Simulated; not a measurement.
# Run report: Ga4H2N4Cl, single-point calculation (part 3 of 3)

Ga4H2N4Cl (slab, 33 atoms in the cell); DFT PBE+D3(BJ), scalar-relativistic, plane waves, PAW, spin-polarised; cutoff 420 eV, 3×3×1 k-mesh, Gaussian smearing of 0.05 eV, collinear spins. The structure derives from an entry of the Crystallography Open Database. It belongs to a series of runs on one base structure; here: the whole at its places in the relaxed adsorbed structure.

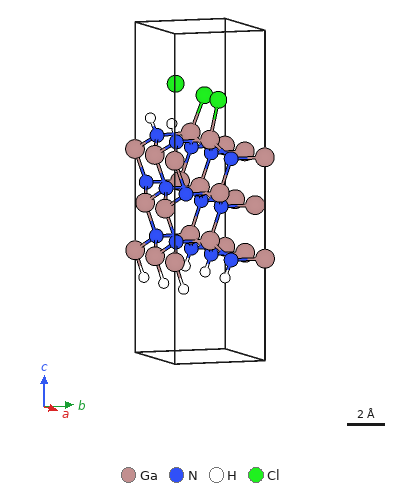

*The structure (ball-and-stick view of the cell of the calculation, with the vacuum cut short, seen slightly off an axis).*

The input
```yaml
crystal:
  lattice:
    - [6.3931260408, 0.0, 0.0]
    - [0.0, 5.2085710259, 0.0]
    - [0.0, 0.0, 27.980993505]
  atoms:
    - { symbol: Ga, position: [0.5, 0.0008110334, 0.3382223873] }
    - { symbol: Ga, position: [0.0, 0.0008110334, 0.3382223873] }
    - { symbol: "N", position: [0.5, 0.6241889666, 0.3382223873] }
    - { symbol: "N", position: [0.0, 0.6241889666, 0.3382223873] }
    - { symbol: Ga, position: [0.75, 0.5008110334, 0.3712007823] }
    - { symbol: Ga, position: [0.25, 0.5008110334, 0.3712007823] }
    - { symbol: "N", position: [0.75, 0.1241889666, 0.3712007823] }
    - { symbol: "N", position: [0.25, 0.1241889666, 0.3712007823] }
    - { symbol: Ga, position: [0.75, 0.0008110334, 0.4371575727] }
    - { symbol: Ga, position: [0.25, 0.0008110334, 0.4371575727] }
    - { symbol: "N", position: [0.75, 0.6241889666, 0.4371575727] }
    - { symbol: "N", position: [0.25, 0.6241889666, 0.4371575727] }
    - { symbol: Ga, position: [0.0003022874, 0.4990362543, 0.4703933425] }
    - { symbol: Ga, position: [0.4996977126, 0.4990362543, 0.4703933425] }
    - { symbol: "N", position: [0.0002813187, 0.1229376073, 0.4706667064] }
    - { symbol: "N", position: [0.4997186813, 0.1229376073, 0.4706667064] }
    - { symbol: Ga, position: [0.0008930054, -0.0019985695, 0.536439745] }
    - { symbol: Ga, position: [0.4991069946, -0.0019985695, 0.536439745] }
    - { symbol: "N", position: [0.0005530045, 0.624066483, 0.5362967159] }
    - { symbol: "N", position: [0.4994469955, 0.624066483, 0.5362967159] }
    - { symbol: Ga, position: [0.25, 0.506212085, 0.5709579915] }
    - { symbol: Ga, position: [0.75, 0.5006532382, 0.568689671] }
    - { symbol: "N", position: [0.25, 0.132133344, 0.5679252058] }
    - { symbol: "N", position: [0.75, 0.1270258788, 0.5668055601] }
    - { symbol: H, position: [0.5000163567, 0.0967867388, 0.284666584] }
    - { symbol: H, position: [-1.63567e-05, 0.0967867388, 0.284666584] }
    - { symbol: H, position: [0.4999503069, 0.5571404331, 0.3038148733] }
    - { symbol: H, position: [4.96931e-05, 0.5571404331, 0.3038148733] }
    - { symbol: Cl, position: [0.25, 0.6597058478, 0.6430127754] }
    - { symbol: Cl, position: [0.75, 0.5926095279, 0.6458846052], spin: 0.26 }
    - { symbol: H, position: [0.25, 0.0594465915, 0.6023210258] }
    - { symbol: H, position: [0.75, 0.0761288319, 0.6028664692] }
    - { symbol: Cl, position: [0.75, 0.1187278812, 0.6806573336], spin: 0.51 }
basis:
  ecutwfc: 420
kpoints:
  mp_grid: { grid: [3, 3, 1] }
hamiltonian:
  xc: pbe
  dispersion: d3bj
scf:
  occupations: { method: gaussian, width: 0.05 }
output:
  forces: true
  eigenvalues: true
  populations: true
  write_density: true
  volumetric_format: npy
magnetization:
  spin_polarized: true
efield:
  axis: 3
  dipole_correction: true
  ramp_width: 0.04
```

Run as:
```bash
dft run input.yaml --threads 8 --pin off --max-ram 20480MiB --backend cpu --events-out ev --progress --plain --runs-dir out
```

Key numbers

```csv
quantity,value
outcome,converged
electrons treated,243
free energy,−53356.7451 eV
"work function, top face",7.21 eV
"work function, bottom face",4.99 eV
Fermi energy,−0.332 eV
gap on the k-point mesh,none (metallic)
net moment of the cell,0.33 μB
integrated absolute moment,0.35 μB
work function (upper face),7.21 eV
largest force (length of the vector),1.119 eV/Å
hardware,"8 threads of AMD EPYC (Zen 3), 189 GiB of memory available, shared host"
wall time,2.1 min (CPU time 13 min)
peak memory,4.6 GiB
```

Notes

Warnings of the run: the state was not tested for a lower one.
